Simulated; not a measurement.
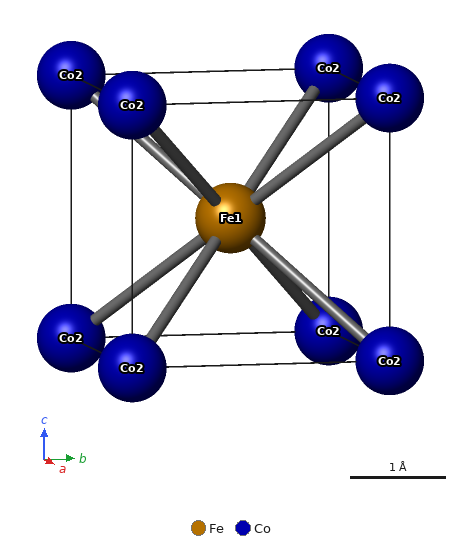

The structure as given in the input (ball-and-stick view of the cell of the calculation, seen slightly off an axis; atoms are numbered from 1 in the order of the input). An atom can appear more than once, as a periodic image. Near neighbours in the periodic cell (some may lie outside the picture): Fe has 8 Co at 2.41 Å; Co has 8 Fe at 2.41 Å.

**What a change does: single-point calculation on FeCo**

System: FeCo (2 atoms in the cell).
Method of the first run: DFT PBEsol, scalar-relativistic, plane waves, PAW, spin-polarised.

The structure derives from an entry of the Crystallography Open Database. Text and figures count atoms from 1; the logs count them from 0 in places.

**Input, the first run**
```yaml
crystal:
  lattice:
    - [2.7853267053, 0.0, 0.0]
    - [0.0, 2.7853267053, 0.0]
    - [0.0, 0.0, 2.7853267053]
  atoms:
    - { symbol: Fe, position: [0.5, 0.5, 0.5], spin: 3.12 }
    - { symbol: Co, position: [0.0, 0.0, 0.0], spin: 2.01 }
basis:
  ecutwfc: 420
  ecutrho_ratio: 4
kpoints:
  mp_grid: { grid: [12, 12, 12] }
hamiltonian:
  xc: pbesol
scf:
  occupations: { method: gaussian, width: 0.05 }
output:
  forces: true
  stress: true
  eigenvalues: true
  populations: true
magnetization:
  spin_polarized: true
```

Launched with:
```bash
dft run input.yaml --threads 4 --pin off --max-ram 7168MiB --backend cpu --events-out ev --progress --plain --runs-dir out
```

Hardware: 4 threads of Intel Xeon (Granite Rapids), 64 GiB of memory available, shared host.

**Output, shortened to warnings, some set-up lines, iterations and results (the first run)**
```
Basis set: ecut = 420 eV, 437 PW (Γ), exchange–correlation on 40×40×40 points (8 copies of the dense FFT grid, shifted against one another)
Symmetry: 48 space group operations
k-points: 84 of 1728
Initial density: superposition of atomic densities (chi_scale 0.1, normalization cell)
[...]
SCF iter   1: F=—  HF=-9541.813438 eV  |F-HF|=—  |Δ(HF+E_count)|=         —  Δρ=9.75e-2 (↑7.16e-2 ↓9.75e-2)  dr2=3.21e0  dr2_m=2.32e-1  M=4.556 μB ∫|m|=4.620 μB  β_m=0.30  …
SCF iter   2: F=—  HF=-9540.751488 eV  |F-HF|=—  |Δ(HF+E_count)|=    1.06e0  Δρ=4.20e-2 (↑1.84e-2 ↓4.20e-2)  dr2=3.41e-1  dr2_m=9.73e-2  M=4.590 μB ∫|m|=4.685 μB  β_m=0.37  …
SCF iter   3: F=—  HF=-9541.263296 eV  |F-HF|=—  |Δ(HF+E_count)|=   5.12e-1  Δρ=1.71e-2 (↑1.71e-2 ↓1.62e-2)  dr2=3.86e-2  dr2_m=3.65e-2  M=4.552 μB ∫|m|=4.688 μB  β_m=0.46  …
SCF iter   4: F=—  HF=-9541.630875 eV  |F-HF|=—  |Δ(HF+E_count)|=   3.68e-1  Δρ=2.36e-2 (↑1.80e-2 ↓2.36e-2)  dr2=2.22e-1  dr2_m=1.29e-2  M=4.529 μB ∫|m|=4.679 μB  β_m=0.39  …
SCF iter   5: F=—  HF=-9541.799137 eV  |F-HF|=—  |Δ(HF+E_count)|=   1.68e-1  Δρ=8.33e-3 (↑8.33e-3 ↓6.99e-3)  dr2=2.31e-2  dr2_m=3.90e-3  M=4.513 μB ∫|m|=4.679 μB  β_m=0.70  …
SCF iter   6: F=—  HF=-9541.897700 eV  |F-HF|=—  |Δ(HF+E_count)|=   9.86e-2  Δρ=1.72e-3 (↑1.72e-3 ↓8.25e-4)  dr2=4.21e-4  dr2_m=1.92e-4  M=4.491 μB ∫|m|=4.677 μB  β_m=0.65  …
SCF iter   7: F=—  HF=-9541.897658 eV  |F-HF|=—  |Δ(HF+E_count)|=   4.19e-5  Δρ=5.91e-4 (↑5.91e-4 ↓3.94e-4)  dr2=1.42e-5  dr2_m=3.83e-5  M=4.492 μB ∫|m|=4.677 μB  β_m=0.83  …
SCF iter   8: F=—  HF=-9541.897944 eV  |F-HF|=—  |Δ(HF+E_count)|=   2.85e-4  Δρ=2.77e-4 (↑6.03e-5 ↓2.77e-4)  dr2=1.32e-5  dr2_m=3.10e-6  M=4.489 μB ∫|m|=4.676 μB  β_m=0.83  …
SCF iter   9: F=—  HF=-9541.897944 eV  |F-HF|=—  |Δ(HF+E_count)|=   7.55e-7  Δρ=6.73e-5 (↑1.82e-5 ↓6.73e-5)  dr2=7.30e-7  dr2_m=1.73e-7  M=4.489 μB ∫|m|=4.676 μB  β_m=0.92  …
SCF iter  10: F=—  HF=-9541.897945 eV  |F-HF|=—  |Δ(HF+E_count)|=   1.40e-8  Δρ=8.98e-6 (↑6.96e-6 ↓8.98e-6)  dr2=2.76e-8  dr2_m=3.60e-9  M=4.489 μB ∫|m|=4.676 μB  β_m=0.92  …
SCF iter  11: F=-9541.897944 eV  HF=-9541.897945 eV  |F-HF|=1.32e-8  |Δ(HF+E_count)|=   5.10e-9  Δρ=6.15e-6 (↑5.11e-6 ↓6.15e-6)  dr2=1.62e-8  dr2_m=1.13e-10  M=4.489 μB …
SCF 1 converged in 11 iterations: F = -9541.897944 eV  dr2 = 1.62e-8
SCF converged after 11 iterations
Magnetization: 4.4890 μB (18.7445 up, 14.2555 down)
Absolute magnetization: 4.6761 μB (∫|ρ↑−ρ↓|, with the PAW one-centre terms)
Spin contamination: 0.0615 ħ² per cell (⟨S²⟩ above its minimum at these occupations)
Per-site moments (μB) at R_I (Å): [(2.730946002254895, 0.9950175199094679), (1.8155846831151567, 0.9950175199094679)]
Free energy (F): -9541.897944 eV
Harris-Foulkes:  -9541.897945 eV  (|F-HF|=1.32e-8)
Internal energy: -9541.896499 eV  (E = F + TS)
E sigma→0 (E₀):  -9541.897222 eV
Entropy (-TS):   -0.001446 eV (-0.723 meV/atom)
Fermi energy:    19.601878 eV
--- Per-component energies (eV) ---
  E_band       = -439.362104
  E_kinetic    = 804.778753
  E_local      = -4831.649574  (includes V_loc(G=0)·N_el)
  E_nonlocal   = 676.695806
  E_hartree    = 2026.259021
  E_xc         = -275.384399
  E_vxc        = -356.625868  (∫ρ·V_xc dr)
  E_paw        = -2818.170169  (= ΣΔE_a)
  E_vpaw       = -785.068590  (= ΣTr[D̂ρ^β])
  E_aug_tail   = 0.000835  (compensation charges beyond the density's cutoff)
  E_ewald      = -5124.794393
  E_core_change = 0.367621  (= ΣΔE_core)
  E_smearing   = -0.001446  (= −TS)
  E_closure    = 0.000000  (closes the sum)
  Σ components = -9541.897944   (vs F -9541.897944, Δ=0.00e0)
--- Forces (eV/Å), atoms counted from 1 ---
  atom   1  Fe     0.00000000    -0.00000000    -0.00000000
  atom   2  Co    -0.00000000     0.00000000     0.00000000
  max |Σ_I F_I| component: 2.95e-29 eV/Å
--- Stress (GPa, compression-positive) ---
        4.348153       0.000000       0.000000
        0.000000       4.348153       0.000000
        0.000000       0.000000       4.348153
  P = ⅓ Tr σ = 4.3482 GPa (43.482 kbar)
--- Löwdin populations: 2 sites ---
  site symbol       q [e]    m [muB]
     0     Fe     15.7573     2.8019
     1     Co     16.7633     1.8115
  spilling = 0.014526 (of n_electrons = 33.000000)
```

The input of the second run differs as follows (lines with − go, lines with + come):
```diff
-    - [2.7853267053, 0.0, 0.0]
-    - [0.0, 2.7853267053, 0.0]
-    - [0.0, 0.0, 2.7853267053]
+    - [2.8848858928, 0.0, 0.0]
+    - [0.0, 2.8848858928, 0.0]
+    - [0.0, 0.0, 2.8848858928]
-    - { symbol: Fe, position: [0.5, 0.5, 0.5], spin: 3.12 }
-    - { symbol: Co, position: [0.0, 0.0, 0.0], spin: 2.01 }
+    - { symbol: Fe, position: [0.5, 0.5, 0.5], spin: 2.5 }
+    - { symbol: Co, position: [0.0, 0.0, 0.0], spin: 1.5 }
```

What does this change do to the results?

With the same functional and potentials, the second run lies 52.2 meV per atom higher. The net moment of the cell goes from 4.49 to 4.57 μB. The pressure goes from 4.35 to −16.19 GPa. The volume per atom goes from 10.80 to 12.00 Å³. The number of SCF iterations is the same. The plane waves at Γ go from 437 to 461.

**Output, shortened to warnings, some set-up lines, iterations and results (the second run)**
```
Basis set: ecut = 420 eV, 461 PW (Γ), exchange–correlation on 40×40×40 points (8 copies of the dense FFT grid, shifted against one another)
Symmetry: 48 space group operations
k-points: 84 of 1728
Initial density: superposition of atomic densities (chi_scale 0.1, normalization cell)
[...]
SCF iter   1: F=—  HF=-9541.759202 eV  |F-HF|=—  |Δ(HF+E_count)|=         —  Δρ=1.46e-1 (↑2.71e-2 ↓1.46e-1)  dr2=2.34e0  dr2_m=1.55e0  M=4.702 μB ∫|m|=4.780 μB  β_m=0.30  …
SCF iter   2: F=—  HF=-9540.979602 eV  |F-HF|=—  |Δ(HF+E_count)|=   7.80e-1  Δρ=8.43e-2 (↑5.17e-2 ↓8.43e-2)  dr2=2.67e-1  dr2_m=9.90e-1  M=4.752 μB ∫|m|=4.866 μB  β_m=0.51  …
SCF iter   3: F=—  HF=-9541.728280 eV  |F-HF|=—  |Δ(HF+E_count)|=   7.49e-1  Δρ=4.86e-2 (↑1.95e-2 ↓4.86e-2)  dr2=6.36e-1  dr2_m=7.56e-2  M=4.653 μB ∫|m|=4.843 μB  β_m=0.47  …
SCF iter   4: F=—  HF=-9541.770851 eV  |F-HF|=—  |Δ(HF+E_count)|=   4.26e-2  Δρ=4.08e-2 (↑2.35e-2 ↓4.08e-2)  dr2=7.52e-1  dr2_m=1.90e-2  M=4.623 μB ∫|m|=4.834 μB  β_m=0.34  …
SCF iter   5: F=—  HF=-9541.749000 eV  |F-HF|=—  |Δ(HF+E_count)|=   2.19e-2  Δρ=1.60e-2 (↑7.67e-3 ↓1.60e-2)  dr2=8.62e-2  dr2_m=5.93e-3  M=4.605 μB ∫|m|=4.834 μB  β_m=0.67  …
SCF iter   6: F=—  HF=-9541.790038 eV  |F-HF|=—  |Δ(HF+E_count)|=   4.10e-2  Δρ=4.16e-3 (↑4.16e-3 ↓3.09e-3)  dr2=4.84e-3  dr2_m=1.38e-3  M=4.571 μB ∫|m|=4.815 μB  β_m=0.79  …
SCF iter   7: F=—  HF=-9541.793577 eV  |F-HF|=—  |Δ(HF+E_count)|=   3.54e-3  Δρ=9.20e-4 (↑1.99e-4 ↓9.20e-4)  dr2=1.23e-4  dr2_m=4.87e-5  M=4.566 μB ∫|m|=4.816 μB  β_m=0.83  …
SCF iter   8: F=—  HF=-9541.793576 eV  |F-HF|=—  |Δ(HF+E_count)|=   7.86e-7  Δρ=1.70e-4 (↑8.03e-5 ↓1.70e-4)  dr2=3.95e-6  dr2_m=2.63e-6  M=4.566 μB ∫|m|=4.816 μB  β_m=0.92  …
SCF iter   9: F=—  HF=-9541.793574 eV  |F-HF|=—  |Δ(HF+E_count)|=   1.82e-6  Δρ=4.18e-5 (↑4.18e-5 ↓1.48e-5)  dr2=4.25e-7  dr2_m=5.49e-8  M=4.566 μB ∫|m|=4.817 μB  β_m=0.85  …
SCF iter  10: F=—  HF=-9541.793574 eV  |F-HF|=—  |Δ(HF+E_count)|=   1.17e-7  Δρ=4.60e-6 (↑2.86e-6 ↓4.60e-6)  dr2=6.21e-9  dr2_m=1.54e-9  M=4.566 μB ∫|m|=4.817 μB  β_m=0.92  …
SCF iter  11: F=-9541.793574 eV  HF=-9541.793574 eV  |F-HF|=3.38e-9  |Δ(HF+E_count)|=   5.16e-9  Δρ=3.52e-6 (↑2.32e-6 ↓3.52e-6)  dr2=4.42e-9  dr2_m=1.50e-10  M=4.566 μB …
SCF 1 converged in 11 iterations: F = -9541.793574 eV  dr2 = 4.42e-9
SCF converged after 11 iterations
Magnetization: 4.5664 μB (18.7832 up, 14.2168 down)
Absolute magnetization: 4.8171 μB (∫|ρ↑−ρ↓|, with the PAW one-centre terms)
Spin contamination: 0.0788 ħ² per cell (⟨S²⟩ above its minimum at these occupations)
Per-site moments (μB) at R_I (Å): [(2.8378158249271905, 1.0305835939509622), (1.8267083920189429, 1.0305835939509622)]
Free energy (F): -9541.793574 eV
Harris-Foulkes:  -9541.793574 eV  (|F-HF|=3.38e-9)
Internal energy: -9541.792483 eV  (E = F + TS)
E sigma→0 (E₀):  -9541.793028 eV
Entropy (-TS):   -0.001091 eV (-0.546 meV/atom)
Fermi energy:    17.310291 eV
--- Per-component energies (eV) ---
  E_band       = -511.255695
  E_kinetic    = 798.244250
  E_local      = -5109.520902  (includes V_loc(G=0)·N_el)
  E_nonlocal   = 678.051102
  E_hartree    = 2130.161495
  E_xc         = -272.872145
  E_vxc        = -353.266909  (∫ρ·V_xc dr)
  E_paw        = -2818.290260  (= ΣΔE_a)
  E_vpaw       = -785.093098  (= ΣTr[D̂ρ^β])
  E_aug_tail   = 0.000943  (compensation charges beyond the density's cutoff)
  E_ewald      = -4947.934585
  E_core_change = 0.367621  (= ΣΔE_core)
  E_smearing   = -0.001091  (= −TS)
  E_closure    = -0.000000  (closes the sum)
  Σ components = -9541.793574   (vs F -9541.793574, Δ=0.00e0)
--- Forces (eV/Å), atoms counted from 1 ---
  atom   1  Fe     0.00000000    -0.00000000     0.00000000
  atom   2  Co    -0.00000000     0.00000000     0.00000000
  max |Σ_I F_I| component: 6.28e-29 eV/Å
--- Stress (GPa, compression-positive) ---
      -16.187105       0.000000       0.000000
        0.000000     -16.187105       0.000000
        0.000000       0.000000     -16.187105
  P = ⅓ Tr σ = -16.1871 GPa (-161.871 kbar)
--- Löwdin populations: 2 sites ---
  site symbol       q [e]    m [muB]
     0     Fe     15.7284     2.8989
     1     Co     16.7736     1.8164
  spilling = 0.015089 (of n_electrons = 33.000000)
```

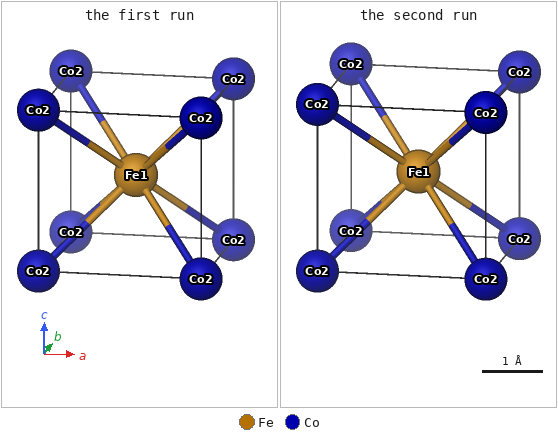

The two input geometries at one scale (ball-and-stick view of the cell of the calculation, seen slightly off an axis). The atoms keep their places relative to the cell (all moves are under 0.005 Å). The drawn cell changes as follows: a = b = c 2.785 → 2.885 Å (+3.6 %); the volume changes by +11.1 %. Among the contacts that change: Fe1–Co2 2.412 → 2.498 Å.

**The two runs side by side**

| quantity | the first run | the second run |
| --- | --- | --- |
| outcome | converged | converged |
| free energy per atom (eV) | −4770.9490 | −4770.8968 |
| energy per atom, smearing taken to zero (eV) | −4770.9486 | −4770.8965 |
| gap on the mesh (eV) | 0.00 | 0.00 |
| net moment of the cell (μB) | 4.49 | 4.57 |
| absolute moment of the cell (μB) | 4.68 | 4.82 |
| pressure (GPa) | 4.35 | −16.19 |
| volume per atom (Å³) | 10.80 | 12.00 |
| largest force (eV/Å) | 0.000 | 0.000 |
| SCF iterations | 11 | 11 |
| irreducible k-points | 84 | 84 |
| plane waves at Γ | 437 | 461 |
| wall time (shared host) | 1.6 s | 1.6 s |

For the second run: The cell is under a tension of 16.2 GPa at this level, so it is not at its volume of zero pressure.
